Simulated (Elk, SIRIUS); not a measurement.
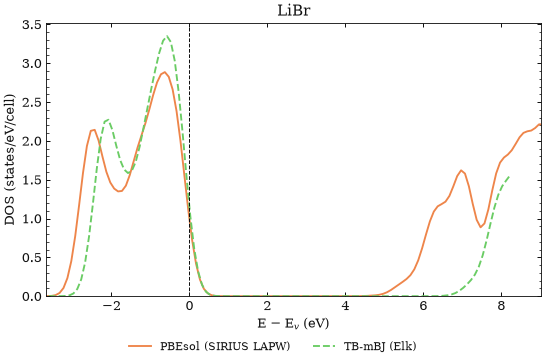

Total densities of states of rocksalt LiBr, space group Fm-3m, 2 atoms in the primitive cell (cubic a = 5.501 Å), by two methods on the same cell. The DOS curves are built from the levels of the k mesh with Gaussians 0.55 eV wide, which also blur the band edges; ripples of that width can come from the mesh. Each is counted from its own valence-band top.

**How do the methods compare?**

PBEsol (SIRIUS LAPW) gives a gap of 4.76 eV and TB-mBJ (Elk) gives a gap of 6.71 eV.

Settings. PBEsol (SIRIUS LAPW): all-electron FP-LAPW, no spin polarisation, no spin-orbit coupling, 8×8×8 k mesh, Fermi-Dirac smearing of 0.05 eV (SIRIUS 7.12.0). TB-mBJ (Elk): all-electron APW+lo, no spin polarisation, no spin-orbit coupling, 8×8×8 k mesh, Fermi-Dirac smearing of 0.05 eV (Elk 11.2.3 (patched build)).

Gaps are the smallest over all k points computed. The two runs differ in program as well. Spin-orbit coupling is left out, which matters for Br. LDA, GGA and most meta-GGA functionals understate gaps. TB-mBJ (Elk): this is a model potential without an energy functional, so only levels have meaning.

Wall times with 2 atoms in the input: TB-mBJ band structure in Elk, 40 s on 4 threads, on Arm Neoverse V1. The hosts were shared, so the times are rough.
